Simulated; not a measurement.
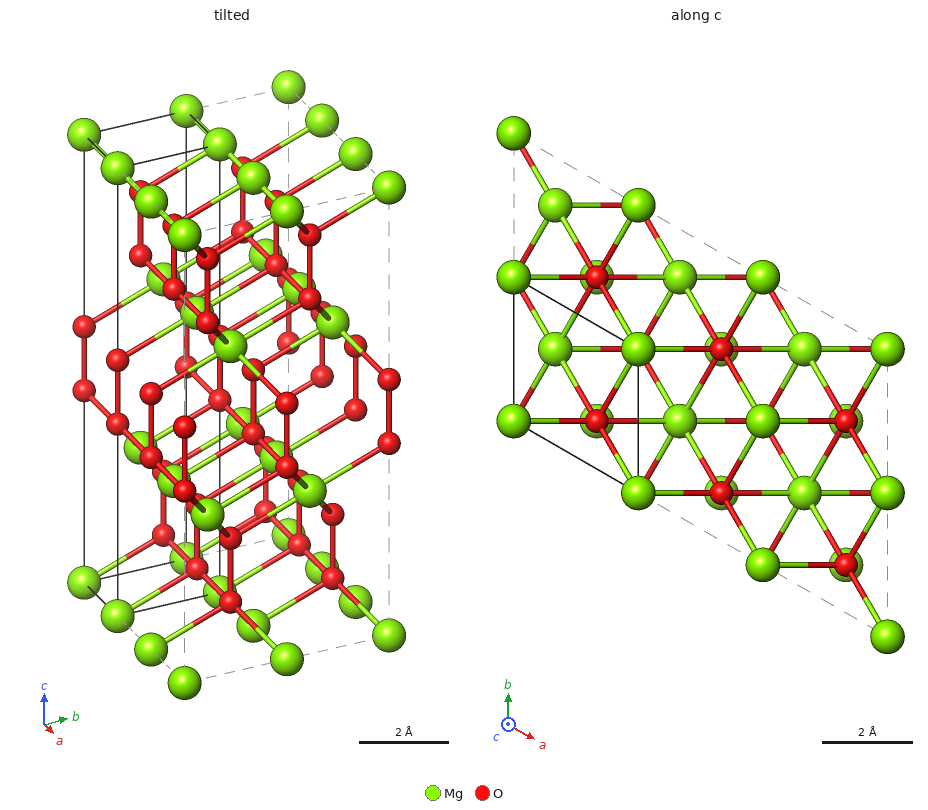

Ball-and-stick model, viewed slightly off an axis and along the c axis. Shown are 3×2×1 repeats of the conventional unit cell, one of them outlined in solid lines.

Formula: MgO₂. The atoms follow space group R-3m (No. 166); the Bravais lattice is rhombohedral (trigonal R). It has 9 atoms to the cell (3 Mg, 6 O). By contacts within bonding range, the coordination numbers are Mg 6 and O 4.

The starting point was a structure listed in the Materials Project. Earlier steps of the study, as a rule a relaxation of our own, may have changed the cell and positions, so they can lie some per cent off the listed ones. A calculation with the program used it as input.

At this level of theory the run's own cell isn't at rest (stretched, at -5 GPa), so its distances can differ from those at equilibrium, the more so the softer the solid.

Cost: a run of the r2SCAN single point behind this (3 atoms in its input) took 7.4 s of wall time on one thread of Intel Xeon 6975P-C (Granite Rapids), with a peak memory of 0.5 GiB. The host was shared, so the time is rough. The program was a development build.
